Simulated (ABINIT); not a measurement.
## Ru: single-point calculation

The run: single-point calculation of Ru (P6₃/mmc, 2 atoms in the cell). Method and program: Kohn-Sham DFT of a periodic cell, r2SCAN, JTH PAW PBE v2.0, no spin polarisation (ABINIT 10.8.3).

The structure derives from an entry of the Crystallography Open Database.

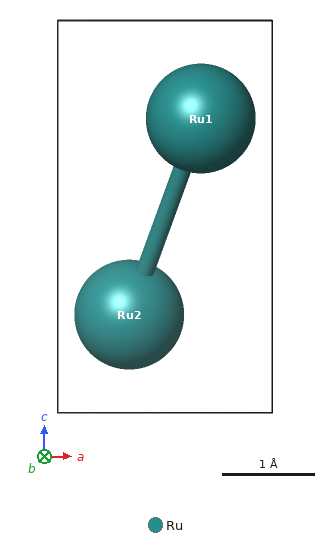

**Figure 1.** The structure as given in the input (ball-and-stick view of the cell of the calculation, along the b axis; atoms are numbered from 1 in the order of the input). Near neighbours in the crystal (not all of them lie inside the picture): Ru has 12 Ru at 2.65 to 2.71 Å.

Input:
```
# Pseudopotentials
pp_dirpath "./"
pseudos "Ru.GGA_PBE-JTH.xml"

# Structure
acell 3*1.0
rprim
     5.1132209480     0.0000000000     0.0000000000
    -2.5566104740     4.4281792362     0.0000000000
     0.0000000000     0.0000000000     8.0916182930
ntypat 1
znucl 44
natom 2
typat 1 1
xred
     0.6666666667     0.3333333333     0.7500000000
     0.3333333333     0.6666666667     0.2500000000

# Plane-wave basis
ecut 18.0
pawecutdg 36.0

# k points
kptopt 1
ngkpt 9 9 5
nshiftk 1
shiftk 0.0 0.0 0.0

# Exchange and correlation
ixc -497498
usekden 1
pawxcdev 0

# Bands and occupations
nband 20
occopt 3
tsmear 0.05 eV

# SCF cycle
nstep 100
tolvrs 1.0e-7

# Output
iomode 3
prtwf 0
prteig 0
prtebands 0
prtden 1
prtvha 1
prtvclmb 1
prtpot 1
```

Run as:
```bash
abinit run.abi > log 2>&1
```

The program's output:
```
.Version 10.8.3 of ABINIT
 Symmetries : space group P6_3/m m c (#194); Bravais hP (primitive hexag.)
================================================================================
 Values of the parameters that define the memory need of the present run
     intxc =       0    ionmov =       0      iscf =      17    lmnmax =      18
     lnmax =       6     mgfft =      32  mpssoang =       3    mqgrid =    3001
     natom =       2  nloc_mem =       2    nspden =       1   nspinor =       1
    nsppol =       1      nsym =      24    n1xccc =       1    ntypat =       1
    occopt =       3   xclevel =       2
       mpw =         699          nfft =       12800          nkpt =          36
 PAW method is used; the additional fine FFT grid is defined by:
   mgfftf=        45    nfftf =     40500
================================================================================
================================================================================

--------------------------------------------------------------------------------
------------- Echo of variables that govern the present computation ------------
--------------------------------------------------------------------------------
 -outvars: echo values of preprocessed input variables --------
            acell      1.0000000000E+00  1.0000000000E+00  1.0000000000E+00 Bohr
              amu      1.01070000E+02
             ecut      1.80000000E+01 Hartree
              ixc     -497498
         kptrlatt        9    0    0      0    9    0      0    0    5
          kptrlen      4.04580915E+01
            natom           2
            nband          20
            ngfft          20      20      32
          ngfftdg          30      30      45
             nkpt          36
            nstep         100
             nsym          24
           ntypat           1
           occopt           3
        pawecutdg      3.60000000E+01 Hartree
         pawxcdev           0
        prtebands           0
           prteig           0
          prtkden           1
           prtpot           1
         prtvclmb           1
           prtvha           1
            prtwf           0
            rprim      5.1132209480E+00  0.0000000000E+00  0.0000000000E+00
                      -2.5566104740E+00  4.4281792362E+00  0.0000000000E+00
                       0.0000000000E+00  0.0000000000E+00  8.0916182930E+00
          spgroup         194
           tolvrs      1.00000000E-07
           tsmear      1.83746611E-03 Hartree
            typat      1  1
          usekden           1
           useylm           1
           xangst      1.3528999991E+00  7.8109717867E-01  3.2114249978E+00
                       2.0313305201E-18  1.5621943573E+00  1.0704749993E+00
            xcart      2.5566104740E+00  1.4760597454E+00  6.0687137197E+00
                       3.8386583541E-18  2.9521194908E+00  2.0229045733E+00
             xred      6.6666666667E-01  3.3333333333E-01  7.5000000000E-01
                       3.3333333333E-01  6.6666666667E-01  2.5000000000E-01
            znucl       44.00000

================================================================================

 chkinp: Checking input parameters for consistency.

================================================================================
== DATASET  1 ==================================================================

--- !DatasetInfo
iteration_state: {dtset: 1, }
dimensions: {natom: 2, nkpt: 36, mband: 20, nsppol: 1, nspinor: 1, nspden: 1, mpw: 699, }
cutoff_energies: {ecut:  18.0, pawecutdg:  36.0, }
electrons: {nelect:   3.20000000E+01, charge:   0.00000000E+00, occopt:   3.00000000E+00, tsmear:   1.83746611E-03, }
meta: {optdriver: 0, ionmov: 0, optcell: 0, iscf: 17, paral_kgb: 0, }
...

 Real(R)+Recip(G) space primitive vectors, cartesian coordinates (Bohr,Bohr^-1):
 R(1)=  5.1132209  0.0000000  0.0000000  G(1)=  0.1955714  0.1129132  0.0000000
 R(2)= -2.5566105  4.4281792  0.0000000  G(2)=  0.0000000  0.2258265  0.0000000
 R(3)=  0.0000000  0.0000000  8.0916183  G(3)=  0.0000000  0.0000000  0.1235847
 Unit cell volume ucvol=  1.8321252E+02 bohr^3
 Angles (23,13,12)=  9.00000000E+01  9.00000000E+01  1.20000000E+02 degrees

 Coarse grid specifications (used for wave-functions):

 getcut: wavevector=  0.0000  0.0000  0.0000  ngfft=  20  20  32
         ecut(hartree)=     18.000   => boxcut(ratio)=   2.04802

 Fine grid specifications (used for densities):

 getcut: wavevector=  0.0000  0.0000  0.0000  ngfft=  30  30  45
         ecut(hartree)=     36.000   => boxcut(ratio)=   2.01326

--- Pseudopotential description ------------------------------------------------
- pspini: atom type   1  psp file is ./Ru.GGA_PBE-JTH.xml
 Pseudopotential format is: paw10
 basis_size (lnmax)=  6 (lmn_size= 18), orbitals=   0   0   1   1   2   2
 Spheres core radius: rc_sph= 2.21046734
 Shapefunction is SIN type: shapef(r)=[sin(pi*r/rshp)/(pi*r/rshp)]**2
 Radius for shape functions =  2.00219127
 Compensation charge density is not taken into account in XC energy/potential

   2.05817936E+03                                ecore*ucvol(ha*bohr**3)
--------------------------------------------------------------------------------

================================================================================

--- !BeginCycle
iteration_state: {dtset: 1, }
solver: {iscf: 17, nstep: 100, nline: 4, wfoptalg: 10, }
tolerances: {tolvrs: 1.00E-07, }
...

     iter   Etot(hartree)      deltaE(h)  residm     nres2
 ETOT  1  -159.03439224189    -1.590E+02 2.216E+01 7.811E+00
 ETOT  2  -160.69131640281    -1.657E+00 1.308E-01 1.983E+00
 ETOT  3  -160.69398102275    -2.665E-03 1.394E-02 2.970E-02
 ETOT  4  -160.69478056911    -7.995E-04 3.645E-03 1.158E-02
 ETOT  5  -160.69486498753    -8.442E-05 8.789E-04 8.774E-03
 ETOT  6  -160.69483671768     2.827E-05 1.901E-03 2.049E-04
 ETOT  7  -160.69483794827    -1.231E-06 7.403E-04 3.641E-06
 ETOT  8  -160.69483799328    -4.501E-08 1.207E-03 9.637E-07
 ETOT  9  -160.69483800280    -9.525E-09 1.140E-03 3.612E-06
 ETOT 10  -160.69483799138     1.143E-08 1.970E-03 9.746E-08

 At SCF step   10       nres2   =  9.75E-08 < tolvrs=  1.00E-07 =>converged.

Result for kinetic energy density :

--------------------------------------------------------------------------------
 Total kinetic energy density [Ha/Bohr^3]
)     Maximum=    6.2846E-01  at reduced coord.    0.7000    0.3667    0.8222
)     Minimum=    1.3086E-02  at reduced coord.    0.0000    0.0000    0.0000
   Integrated=    2.3101E+01
--------------------------------------------------------------------------------

 Cartesian components of stress tensor (hartree/bohr^3)
  sigma(1 1)=  1.64429614E-05  sigma(3 2)=  0.00000000E+00
  sigma(2 2)=  1.64429595E-05  sigma(3 1)=  0.00000000E+00
  sigma(3 3)=  5.00475996E-05  sigma(2 1)=  0.00000000E+00

--- !ResultsGS
iteration_state: {dtset: 1, }
comment   : Summary of ground state results
lattice_vectors:
- [  5.1132209,   0.0000000,   0.0000000, ]
- [ -2.5566105,   4.4281792,   0.0000000, ]
- [  0.0000000,   0.0000000,   8.0916183, ]
lattice_lengths: [   5.11322,    5.11322,    8.09162, ]
lattice_angles: [ 90.000,  90.000, 120.000, ] # degrees, (23, 13, 12)
lattice_volume:   1.8321252E+02
convergence: {deltae:  1.143E-08, res2:  9.746E-08, residm:  1.970E-03, diffor: null, }
etotal    :  -1.60694838E+02
entropy   :   0.00000000E+00
fermie    :   5.28426308E-01
cartesian_stress_tensor: # hartree/bohr^3
- [  1.64429614E-05,   0.00000000E+00,   0.00000000E+00, ]
- [  0.00000000E+00,   1.64429595E-05,   0.00000000E+00, ]
- [  0.00000000E+00,   0.00000000E+00,   5.00475996E-05, ]
pressure_GPa:  -8.1333E-01
xred      :
- [  6.6667E-01,   3.3333E-01,   7.5000E-01, Ru]
- [  3.3333E-01,   6.6667E-01,   2.5000E-01, Ru]
cartesian_forces: # hartree/bohr
- [ -4.21283610E-28,   2.67551026E-27,  -5.58294879E-22, ]
- [  4.21283610E-28,  -2.67551026E-27,   5.58294879E-22, ]
force_length_stats: {min:   5.58294879E-22, max:   5.58294879E-22, mean:   5.58294879E-22, }
...

 Integrated electronic density in atomic spheres:
 ------------------------------------------------
 Atom  Sphere_radius  Integrated_density
    1        2.21047         13.72069282
    2        2.21047         13.72069282

================================================================================

 ----iterations are completed or convergence reached----

 Mean square residual over all n,k,spin=   46.427E-07; max=  19.696E-04
 reduced coordinates (array xred) for    2 atoms
       0.666666666667      0.333333333333      0.750000000000
       0.333333333333      0.666666666667      0.250000000000
 rms dE/dt=  2.6082E-21; max dE/dt=  4.5175E-21; dE/dt below (all hartree)
    1       0.000000000000     -0.000000000000      0.000000000000
    2       0.000000000000      0.000000000000     -0.000000000000

 cartesian coordinates (angstrom) at end:
    1      1.35289999907889     0.78109717866706     3.21142499780741
    2      0.00000000000000     1.56219435733412     1.07047499926914

 cartesian forces (hartree/bohr) at end:
    1     -0.00000000000000     0.00000000000000    -0.00000000000000
    2      0.00000000000000    -0.00000000000000     0.00000000000000
 frms,max,avg= 3.2233170E-22 5.5829488E-22   0.000E+00  0.000E+00  0.000E+00 h/b

 cartesian forces (eV/Angstrom) at end:
    1     -0.00000000000000     0.00000000000000    -0.00000000000000
    2      0.00000000000000    -0.00000000000000     0.00000000000000
 frms,max,avg= 1.6574962E-20 2.8708677E-20   0.000E+00  0.000E+00  0.000E+00 e/A
 length scales=  1.000000000000  1.000000000000  1.000000000000 bohr
              =  0.529177210544  0.529177210544  0.529177210544 angstroms
 Fermi (or HOMO) energy (hartree) =   0.52843   Average Vxc (hartree)=  -0.52766
 Eigenvalues (hartree) for nkpt=  36  k points:
 kpt#   1, nband= 20, wtk=  0.00247, kpt=  0.0000  0.0000  0.0000 (reduced coord)
  -2.24468   -2.23643   -1.13231   -1.09612   -1.09612   -1.08941   -1.08941   -1.08713
   0.21835    0.28581    0.42465    0.42465    0.43165    0.45041    0.45041    0.47051
   0.47051    0.56928    0.56928    0.57867
      occupation numbers for kpt#   1
   2.00000    2.00000    2.00000    2.00000    2.00000    2.00000    2.00000    2.00000
   2.00000    2.00000    2.00000    2.00000    2.00000    2.00000    2.00000    2.00000
   2.00000    0.00000    0.00000    0.00000
 prteigrs : prtvol=0 or 1, do not print more k-points.

--- !EnergyTerms
iteration_state     : {dtset: 1, }
comment             : Components of total free energy in Hartree
kinetic             :  2.31008776012796E+01
hartree             :  2.75715459753175E+01
xc                  : -7.46598669959336E+00
Ewald energy        : -1.63992206442879E+02
psp_core            :  1.12338360298608E+01
local_psp           : -9.45205691162298E+01
PAW spherical_terms :  4.33782087892112E+01
internal            : -1.60694293863033E+02
'-kT*entropy'       : -4.67522066082815E-04
total_energy        : -1.60694761385099E+02
total_energy_eV     : -4.37272721975569E+03
...

--- !EnergyTermsDC
iteration_state     : {dtset: 1, }
comment             : '"Double-counting" decomposition of free energy'
band_energy         : -1.58131136402498E+01
Ewald energy        : -1.63992206442879E+02
psp_core            :  1.12338360298608E+01
xc_dc               : -2.47420116764624E+01
PAW spherical_terms :  3.26191252604210E+01
internal            : -1.60694370469309E+02
'-kT*entropy'       : -4.67522066082815E-04
total_energy_dc     : -1.60694837991376E+02
total_energy_dc_eV  : -4.37272930431866E+03
...

--- !EnergyTermsWithPAWCore
iteration_state     : {dtset: 1, }
comment             : 'Components of total free energy, including PAW core contributions'
Total energy        : -9.06306603179543E+03
Total energy DC     : -9.06306610840170E+03
Total energy (eV)   : -2.46618590364016E+05
Total energy DC (eV): -2.46618592448579E+05
...

 Cartesian components of stress tensor (hartree/bohr^3)
  sigma(1 1)=  1.64429614E-05  sigma(3 2)=  0.00000000E+00
  sigma(2 2)=  1.64429595E-05  sigma(3 1)=  0.00000000E+00
  sigma(3 3)=  5.00475996E-05  sigma(2 1)=  0.00000000E+00

-Cartesian components of stress tensor (GPa)         [Pressure= -8.1333E-01 GPa]
- sigma(1 1)=  4.83768627E-01  sigma(3 2)=  0.00000000E+00
- sigma(2 2)=  4.83768571E-01  sigma(3 1)=  0.00000000E+00
- sigma(3 3)=  1.47245122E+00  sigma(2 1)=  0.00000000E+00

== END DATASET(S) ==============================================================
================================================================================

 -outvars: echo values of variables after computation  --------
            acell      1.0000000000E+00  1.0000000000E+00  1.0000000000E+00 Bohr
           etotal     -1.6069483799E+02
            fcart     -4.2128360977E-28  2.6755102605E-27 -5.5829487853E-22
                       4.2128360977E-28 -2.6755102605E-27  5.5829487853E-22
            rprim      5.1132209480E+00  0.0000000000E+00  0.0000000000E+00
                      -2.5566104740E+00  4.4281792362E+00  0.0000000000E+00
                       0.0000000000E+00  0.0000000000E+00  8.0916182930E+00
           strten      1.6442961420E-05  1.6442959501E-05  5.0047599556E-05
                       0.0000000000E+00  0.0000000000E+00  0.0000000000E+00
           xangst      1.3528999991E+00  7.8109717867E-01  3.2114249978E+00
                       2.0313305201E-18  1.5621943573E+00  1.0704749993E+00
             xred      6.6666666667E-01  3.3333333333E-01  7.5000000000E-01
                       3.3333333333E-01  6.6666666667E-01  2.5000000000E-01
 Calculation completed.
```

Results in brief:

```csv
quantity,value
outcome,converged
space group (tolerance 0.01 Å),P6₃/mmc (194)
electrons treated,32
free energy,−4372.7293 eV
Fermi energy,14.379 eV
gap on the k-point mesh,none (metallic)
pressure,−0.81 GPa
largest force (length of the vector),under 0.001 eV/Å
hardware,"1 thread of Arm Neoverse V2, 24 GiB of memory available, shared host"
wall time,40 s
peak memory,0.12 GiB
```
